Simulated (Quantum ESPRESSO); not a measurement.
**Run report: Ti, single-point calculation (part 1 of 2)**

- system: Ti (Im-3m, 1 atom in the cell)
- method: Kohn-Sham DFT of a periodic cell, rev-vdW-DF2, PseudoDojo 0.4.1 SR PBE standard, no spin polarisation (Quantum ESPRESSO 7.5)

The structure derives from an entry of the Crystallography Open Database. The volume is scaled by 1.04.

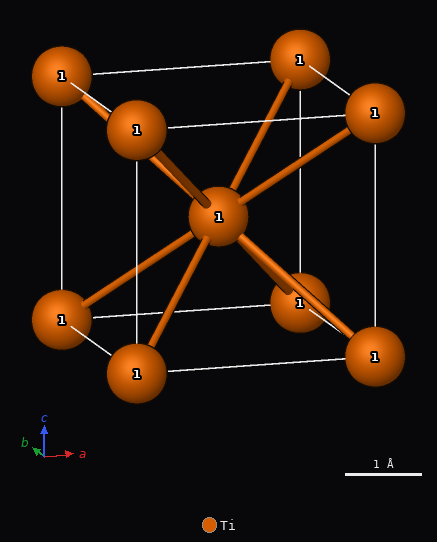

**Figure 1.** The input geometry (ball-and-stick view of the cell 2 times as large as that of the calculation, set on its symmetry axes, seen slightly off an axis; atoms are numbered from 1 in the order of the input).

Input
```
&CONTROL
  calculation = 'scf'
  prefix = 'pwscf'
  outdir = './tmp'
  pseudo_dir = './pseudo'
  tprnfor = .true.
  tstress = .true.
  disk_io = 'nowf'
/
&SYSTEM
  ibrav = 0
  nat = 1
  ntyp = 1
  ecutwfc = 84
  nbnd = 12
  input_dft = 'vdw-df2-b86r'
  occupations = 'smearing'
  smearing = 'fd'
  degauss = 0.00367493
/
&ELECTRONS
  conv_thr = 2d-10
  electron_maxstep = 120
  mixing_beta = 0.5
/
ATOMIC_SPECIES
Ti    47.8670 Ti.upf
CELL_PARAMETERS angstrom
  -1.6625945817    1.6625945817    1.6625945817
   1.6625945817   -1.6625945817    1.6625945817
   1.6625945817    1.6625945817   -1.6625945817
ATOMIC_POSITIONS crystal
Ti     0.0000000000    0.0000000000    0.0000000000
K_POINTS automatic
11 11 11 0 0 0
```

Machine: 1 thread of AMD EPYC (Zen 3), 16 GiB of memory available, shared host.

Launched with:
```bash
OMP_NUM_THREADS=1 pw.x -in pw.in > pw.out
```

Log
```
This program is part of the open-source Quantum ESPRESSO suite
     for quantum simulation of materials; please cite
         "P. Giannozzi et al., J. Phys.:Condens. Matter 21 395502 (2009);
         "P. Giannozzi et al., J. Phys.:Condens. Matter 29 465901 (2017);
         "P. Giannozzi et al., J. Chem. Phys. 152 154105 (2020);
          URL
     in publications or presentations arising from this work. More details at

     IMPORTANT: XC functional enforced from input :
     Exchange-correlation= VDW-DF2-B86R
                           (   1   4  26   0   2   0   0)
     Any further DFT definition will be discarded
     Please, verify this is what you really want

     Message from routine setup:
     using ibrav=0 with symmetry is DISCOURAGED, use correct ibrav instead

     G-vector sticks info
     --------------------
     sticks:   dense  smooth     PW     G-vecs:    dense   smooth      PW
     Sum         739     739    229                12887    12887    2243

     Using Slab Decomposition

     bravais-lattice index     =            0
     lattice parameter (alat)  =       5.4418  a.u.
     unit-cell volume          =     124.0554 (a.u.)^3
     number of atoms/cell      =            1
     number of atomic types    =            1
     number of electrons       =        12.00
     number of Kohn-Sham states=           12
     kinetic-energy cutoff     =      84.0000  Ry
     charge density cutoff     =     336.0000  Ry
     scf convergence threshold =      2.0E-10
     mixing beta               =       0.5000
     number of iterations used =            8  plain     mixing
     Exchange-correlation= VDW-DF2-B86R
                           (   1   4  26   0   2   0   0)

     celldm(1)=   5.441841  celldm(2)=   0.000000  celldm(3)=   0.000000
     celldm(4)=   0.000000  celldm(5)=   0.000000  celldm(6)=   0.000000

     crystal axes: (cart. coord. in units of alat)
               a(1) = (  -0.577350   0.577350   0.577350 )
               a(2) = (   0.577350  -0.577350   0.577350 )
               a(3) = (   0.577350   0.577350  -0.577350 )

     reciprocal axes: (cart. coord. in units 2 pi/alat)
               b(1) = ( -0.000000  0.866025  0.866025 )
               b(2) = (  0.866025 -0.000000  0.866025 )
               b(3) = (  0.866025  0.866025  0.000000 )

     PseudoPot. # 1 for Ti read from file:
     Ti.upf
     Pseudo is Norm-conserving + core correction, Zval = 12.0
     Generated using ONCVPSP code by D. R. Hamann
     Using radial grid of 1586 points,  6 beta functions with:
                l(1) =   0
                l(2) =   0
                l(3) =   1
                l(4) =   1
                l(5) =   2
                l(6) =   2

     atomic species   valence    mass     pseudopotential
     Ti               12.00    47.86700     Ti( 1.00)

     48 Sym. Ops., with inversion, found

   Cartesian axes

     site n.     atom                  positions (alat units)
         1        Ti     tau(   1) = (   0.0000000   0.0000000   0.0000000  )

     number of k points=    56  Fermi-Dirac smearing, width (Ry)=  0.0037
                       cart. coord. in units 2pi/alat
        k(    1) = (   0.0000000   0.0000000   0.0000000), wk =   0.0015026
        k(    2) = (   0.0787296   0.0787296   0.0000000), wk =   0.0180316
        k(    3) = (   0.1574592   0.1574592   0.0000000), wk =   0.0180316
        k(    4) = (   0.2361887   0.2361887   0.0000000), wk =   0.0180316
        k(    5) = (   0.3149183   0.3149183   0.0000000), wk =   0.0180316
        k(    6) = (   0.3936479   0.3936479   0.0000000), wk =   0.0180316
        k(    7) = (   0.1574592   0.0787296   0.0787296), wk =   0.0360631
        k(    8) = (   0.2361887   0.1574592   0.0787296), wk =   0.0721262
        k(    9) = (   0.3149183   0.2361887   0.0787296), wk =   0.0721262
        k(   10) = (   0.3936479   0.3149183   0.0787296), wk =   0.0721262
        k(   11) = (   0.4723775   0.3936479   0.0787296), wk =   0.0360631
        k(   12) = (   0.3149183   0.1574592   0.1574592), wk =   0.0360631
        k(   13) = (   0.3936479   0.2361887   0.1574592), wk =   0.0721262
        k(   14) = (   0.4723775   0.3149183   0.1574592), wk =   0.0721262
        k(   15) = (   0.4723775   0.2361887   0.2361887), wk =   0.0360631
        k(   16) = (   0.5511071   0.3149183   0.2361887), wk =   0.0360631
        k(   17) = (   0.1574592   0.1574592   0.1574592), wk =   0.0120210
        k(   18) = (   0.2361887   0.2361887   0.1574592), wk =   0.0360631
        k(   19) = (   0.3149183   0.3149183   0.1574592), wk =   0.0360631
        k(   20) = (   0.3936479   0.3936479   0.1574592), wk =   0.0360631
        k(   21) = (  -0.0000000  -0.0000000   0.1574592), wk =   0.0090158
        k(   22) = (   0.3149183   0.2361887   0.2361887), wk =   0.0360631
        k(   23) = (   0.3936479   0.3149183   0.2361887), wk =   0.0721262
        k(   24) = (   0.4723775   0.3936479   0.2361887), wk =   0.0360631
        k(   25) = (   0.0000000  -0.0787296   0.2361887), wk =   0.0360631
        k(   26) = (   0.4723775   0.3149183   0.3149183), wk =   0.0360631
        k(   27) = (  -0.0000000  -0.1574592   0.3149183), wk =   0.0360631
        k(   28) = (   0.0787296  -0.0787296   0.3149183), wk =   0.0360631
        k(   29) = (  -0.0000000  -0.2361887   0.3936479), wk =   0.0360631
        k(   30) = (   0.0787296  -0.1574592   0.3936479), wk =   0.0721262
        k(   31) = (  -0.0000000  -0.3149183   0.4723775), wk =   0.0360631
        k(   32) = (   0.0787296  -0.2361887   0.4723775), wk =   0.0721262
        k(   33) = (   0.1574592  -0.1574592   0.4723775), wk =   0.0360631
        k(   34) = (  -0.7872958  -0.3149183  -0.3149183), wk =   0.0360631
        k(   35) = (  -0.7085662  -0.2361887  -0.3149183), wk =   0.0721262
        k(   36) = (  -0.6298367  -0.2361887  -0.2361887), wk =   0.0120210
        k(   37) = (   0.3149183   0.3149183   0.3149183), wk =   0.0120210
        k(   38) = (   0.3936479   0.3936479   0.3149183), wk =   0.0360631
        k(   39) = (   0.0000000   0.0000000   0.3149183), wk =   0.0090158
        k(   40) = (   0.4723775   0.3936479   0.3936479), wk =   0.0120210
        k(   41) = (  -0.0000000  -0.0787296   0.3936479), wk =   0.0360631
        k(   42) = (  -0.0000000  -0.1574592   0.4723775), wk =   0.0360631
        k(   43) = (   0.0787296  -0.0787296   0.4723775), wk =   0.0360631
        k(   44) = (  -0.0000000  -0.2361887   0.5511071), wk =   0.0360631
        k(   45) = (   0.0787296  -0.1574592   0.5511071), wk =   0.0721262
        k(   46) = (  -0.7872958  -0.2361887  -0.2361887), wk =   0.0360631
        k(   47) = (  -0.7085662  -0.1574592  -0.2361887), wk =   0.0360631
        k(   48) = (  -0.0000000  -0.0000000   0.4723775), wk =   0.0090158
        k(   49) = (  -0.0000000  -0.0787296   0.5511071), wk =   0.0360631
        k(   50) = (  -0.0000000  -0.1574592   0.6298367), wk =   0.0360631
        k(   51) = (   0.0787296  -0.0787296   0.6298367), wk =   0.0360631
        k(   52) = (  -0.7872958  -0.1574592  -0.1574592), wk =   0.0360631
        k(   53) = (  -0.0000000  -0.0000000   0.6298367), wk =   0.0090158
        k(   54) = (  -0.0000000  -0.0787296   0.7085662), wk =   0.0360631
        k(   55) = (  -0.7872958  -0.0787296  -0.0787296), wk =   0.0120210
        k(   56) = (  -0.0000000  -0.0000000   0.7872958), wk =   0.0090158

     Dense  grid:    12887 G-vectors     FFT dimensions: (  32,  32,  32)

     Initial potential from superposition of free atoms

     starting charge      11.9984, renormalised to      12.0000

     %%%%%%%%%%%%%%%%%%%%%%%%%%%%%%%%%%%%%%%%%%%%%%%%%%%%%%%%%%%%%%%%%%%%%%%%
     %                                                                      %
     % You are using vdW-DF, which was implemented by the Thonhauser group. %
     % Please cite the following two papers that made this development      %
     % possible and the two reviews that describe the various versions:     %
     %                                                                      %
     %   T. Thonhauser et al., PRL 115, 136402 (2015).                      %
     %   T. Thonhauser et al., PRB 76, 125112 (2007).                       %
     %   K. Berland et al., Rep. Prog. Phys. 78, 066501 (2015).             %
     %   D.C. Langreth et al., J. Phys.: Condens. Matter 21, 084203 (2009). %
     %                                                                      %
     % If you are calculating stress with vdW-DF, please also cite:         %
     %                                                                      %
     %   R. Sabatini et al., J. Phys.: Condens. Matter 24, 424209 (2012).   %
     %                                                                      %
     %%%%%%%%%%%%%%%%%%%%%%%%%%%%%%%%%%%%%%%%%%%%%%%%%%%%%%%%%%%%%%%%%%%%%%%%

     %%%%%%%%%%%%%%%%%%%%%%%%%%%%%%%%%%%%%%%%%%%%%%%%%%%%%%%%%%%%%%%%%%%%%%%%
     %                                                                      %
     %  vdW-DF NEWS:                                                        %
     %                                                                      %
     %  * vdW-DF3 is now available. DOI: 10.1021/acs.jctc.0c00471           %
     %    use with input_dft = 'vdW-DF3-opt1' or 'vdW-DF3-opt2'             %
     %                                                                      %
     %  * Unscreened and range-separated hybrid vdW-DF-cx functionals       %
     %    DOI: 10.1063/1.4986522 and 10.1088/1361-648X/ac2ad2               %
     %    use with input_dft = 'vdW-DF-cx0'    and 'vdW-DF-ahcx'            %
     %  * Unscreened and range-separated hybrid vdW-DF2-b86r functionals    %
     %    DOI: 10.1063/1.4986522 and DOI: 10.1103/PhysRevX.12.041003        %
     %    use with input_dft = 'vdW-DF2-br0' and 'vdW-DF2-ahbr'             %
     %                                                                      %
     %%%%%%%%%%%%%%%%%%%%%%%%%%%%%%%%%%%%%%%%%%%%%%%%%%%%%%%%%%%%%%%%%%%%%%%%

     Starting wfcs are   10 randomized atomic wfcs +    2 random wfcs

     Self-consistent Calculation

     iteration #  1     ecut=    84.00 Ry     beta= 0.50
     Davidson diagonalization with overlap
     ethr =  1.00E-02,  avg # of iterations =  3.4

     Threshold (ethr) on eigenvalues was too large:
     Diagonalizing with lowered threshold

     Davidson diagonalization with overlap
     ethr =  3.29E-04,  avg # of iterations =  1.1

     total energy              =    -118.72214344 Ry
     estimated scf accuracy    <       0.04175594 Ry

     iteration #  2     ecut=    84.00 Ry     beta= 0.50
     Davidson diagonalization with overlap
     ethr =  3.48E-04,  avg # of iterations =  1.9

     total energy              =    -118.73304606 Ry
     estimated scf accuracy    <       0.00291689 Ry

     iteration #  3     ecut=    84.00 Ry     beta= 0.50
     Davidson diagonalization with overlap
     ethr =  2.43E-05,  avg # of iterations =  2.1

     total energy              =    -118.73364262 Ry
     estimated scf accuracy    <       0.00007522 Ry

     iteration #  4     ecut=    84.00 Ry     beta= 0.50
     Davidson diagonalization with overlap
     ethr =  6.27E-07,  avg # of iterations =  2.4

     total energy              =    -118.73365460 Ry
     estimated scf accuracy    <       0.00000701 Ry

     iteration #  5     ecut=    84.00 Ry     beta= 0.50
     Davidson diagonalization with overlap
     ethr =  5.84E-08,  avg # of iterations =  1.1

     total energy              =    -118.73365366 Ry
     estimated scf accuracy    <       0.00000206 Ry

     iteration #  6     ecut=    84.00 Ry     beta= 0.50
     Davidson diagonalization with overlap
     ethr =  1.72E-08,  avg # of iterations =  2.0

     total energy              =    -118.73365413 Ry
     estimated scf accuracy    <       0.00000027 Ry

     iteration #  7     ecut=    84.00 Ry     beta= 0.50
     Davidson diagonalization with overlap
     ethr =  2.27E-09,  avg # of iterations =  2.0

     total energy              =    -118.73365419 Ry
     estimated scf accuracy    <          1.0E-09 Ry

     iteration #  8     ecut=    84.00 Ry     beta= 0.50
     Davidson diagonalization with overlap
     ethr =  8.45E-12,  avg # of iterations =  2.2

     End of self-consistent calculation

          k = 0.0000 0.0000 0.0000 (  1601 PWs)   bands (ev):

   -44.3378 -20.2862 -20.2862 -20.2862   6.4199  13.1462  13.1462  13.1462
    14.8003  14.8003  29.2998  29.2998
```

Run time: the rev-vdW-DF2 single point behind this took 2.1 min of wall time on one thread of AMD EPYC 7R43 (Zen 3). The machine was shared with other jobs.
